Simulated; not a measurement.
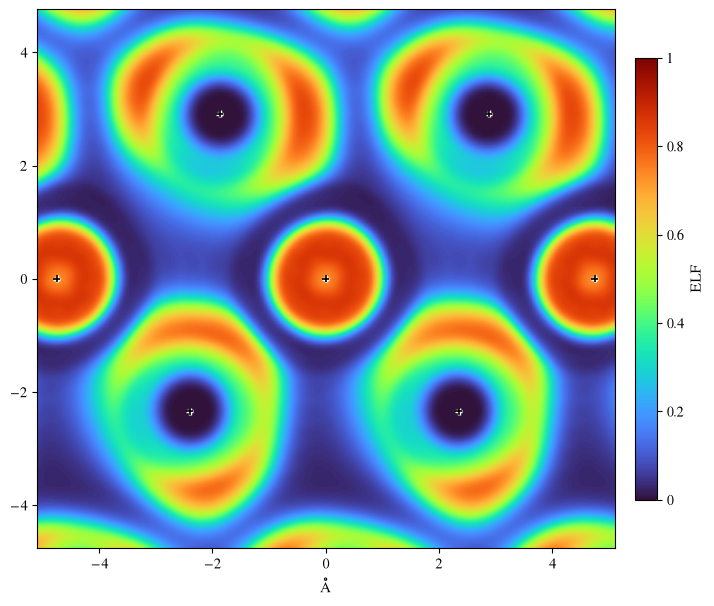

The ELF on a plane through atoms (crosses mark nuclei in the plane).

Level of theory: DFT r2SCAN, scalar-relativistic, plane waves, PAW.

Candidates:
A. HfN, a = 4.53 Å, b = 4.53 Å, c = 4.53 Å, α = 90.00°, β = 90.00°, γ = 90.00°. Space group Fm-3m; a cell that goes back to a database of computed crystals (as listed there, or changed since), not necessarily the ambient phase; computed without spin polarisation.
B. Al3Ru2, a = 3.08 Å, b = 3.08 Å, c = 14.27 Å, α = 90.00°, β = 90.00°, γ = 90.00°. Space group I4/mmm; a cell that goes back to a database of computed crystals (as listed there, or changed since), not necessarily the ambient phase; computed without spin polarisation.
C. CaSb2, a = 4.76 Å, b = 4.20 Å, c = 9.08 Å, α = 90.00°, β = 103.68°, γ = 90.00°. Space group P2₁/m; a cell that goes back to a database of computed crystals (as listed there, or changed since), not necessarily the ambient phase.

**Which candidate gave the map?**

Candidate C: CaSb2 on the (010) plane of the conventional cell, which holds Ca and Sb. Ca–Sb (3.32 Å): the ELF peaks at about 0.60 in the valence shell of Sb, 1.4 Å from its nucleus, and drops to about 0.05 between the two atoms.

Run times: 3 timed runs behind this (r2SCAN cell relaxation; inputs of 2 to 6 atoms) took 35 s to 23 min of wall time each, on 1 to 2 threads of AMD EPYC (Zen 3) or Intel Xeon Platinum 8259CL (Skylake/Cascade Lake). The hosts were shared, so the times are rough. The program was a development build.
